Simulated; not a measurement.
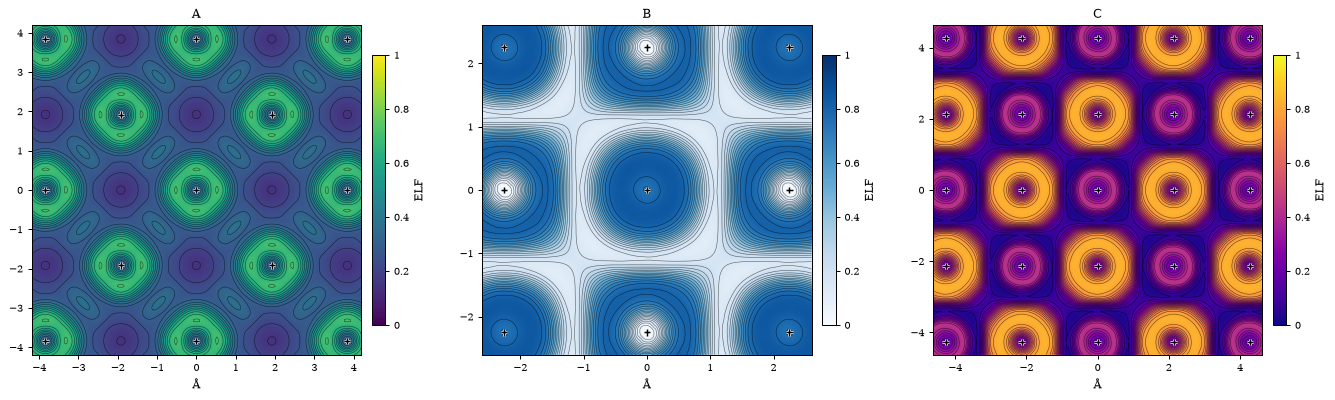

The electron localisation function of 3 systems, each on a plane through atoms (crosses mark nuclei in the plane).

Method: DFT PBEsol, scalar-relativistic, plane waves, PAW.

System 1: MgO, the (11̄0) plane of the conventional cell. Space group Immm; changed on purpose from its base cell (strain -0.1000 x Voigt [0, 0, 0, 0, 0, 1], atoms carried along); computed pressure about −5 GPa in this cell.

```cif
data_structure
_symmetry_space_group_name_H-M 'P 1'
_symmetry_Int_Tables_number 1
_cell_length_a 2.8686
_cell_length_b 3.1705
_cell_length_c 4.2703
_cell_angle_alpha 90.000
_cell_angle_beta 90.000
_cell_angle_gamma 90.000
_cell_volume 38.84
loop_
_atom_site_label
_atom_site_type_symbol
_atom_site_fract_x
_atom_site_fract_y
_atom_site_fract_z
_atom_site_occupancy
Mg1 Mg 0.00000 0.00000 0.00000 1
Mg2 Mg 0.50000 0.50000 0.50000 1
O1 O 0.50000 0.50000 0.00000 1
O2 O 0.00000 0.00000 0.50000 1
```

System 2: Ir, the (010) plane of the conventional cell. Space group Fm-3m; computed pressure about −3 GPa in this cell; computed without spin polarisation.

```xyz
4
Lattice="3.8394 0.0000 0.0000 0.0000 3.8394 0.0000 0.0000 0.0000 3.8394" Properties=species:S:1:pos:R:3 pbc="T T T"
Ir    0.0000    0.0000    0.0000
Ir    1.9197    1.9197    0.0000
Ir    1.9197    0.0000    1.9197
Ir    0.0000    1.9197    1.9197
```

System 3: HfN, the (001) plane of the conventional cell. Space group Fm-3m; a cell that goes back to a database of computed crystals (as listed there, or changed since), not necessarily the ambient phase; computed without spin polarisation.

```yaml
crystal:
  lattice:
    - [4.50174, 0.00000, 0.00000]
    - [0.00000, 4.50174, 0.00000]
    - [0.00000, 0.00000, 4.50174]
  atoms:
    - { symbol: Hf, position: [0.00000, 0.00000, 0.00000] }
    - { symbol: Hf, position: [0.50000, 0.50000, 0.00000] }
    - { symbol: Hf, position: [0.50000, 0.00000, 0.50000] }
    - { symbol: Hf, position: [0.00000, 0.50000, 0.50000] }
    - { symbol: N, position: [0.50000, 0.00000, 0.00000] }
    - { symbol: N, position: [0.00000, 0.50000, 0.00000] }
    - { symbol: N, position: [0.00000, 0.00000, 0.50000] }
    - { symbol: N, position: [0.50000, 0.50000, 0.50000] }
```

### Which map belongs to which system?

Panel A is system 2, Ir: the plane holds Ir. Ir–Ir (2.71 Å): the ELF is about 0.35 at the midpoint (no localised pair shows between them). Panel B is system 3, HfN: the plane holds Hf and N. Hf–N (2.25 Å): the ELF peaks at about 0.80 in the valence shell of N, 0.6 Å from its nucleus, and drops to about 0.15 between the two atoms; no shared electron pair shows on this line. Panel C is system 1, MgO: the plane holds Mg and O. Mg–O (2.14 Å): the ELF peaks at about 0.85 in the valence shell of O, 0.6 Å from its nucleus, and is about 0.35 at the midpoint (a closed-shell, largely ionic contact).

Wall-clock times: PBEsol single point (2 runs), 3.3 s each; PBEsol cell relaxation (2 atoms), 22 s. They ran on one thread of Arm Neoverse V1 or Arm Neoverse V2. Launch command: `dft run input.yaml --threads 1 --pin off --max-ram 2560MiB --backend cpu --events-out ev --progress --plain --runs-dir out`. This isn't a like-for-like benchmark. The hosts were shared, and the program was a development build.
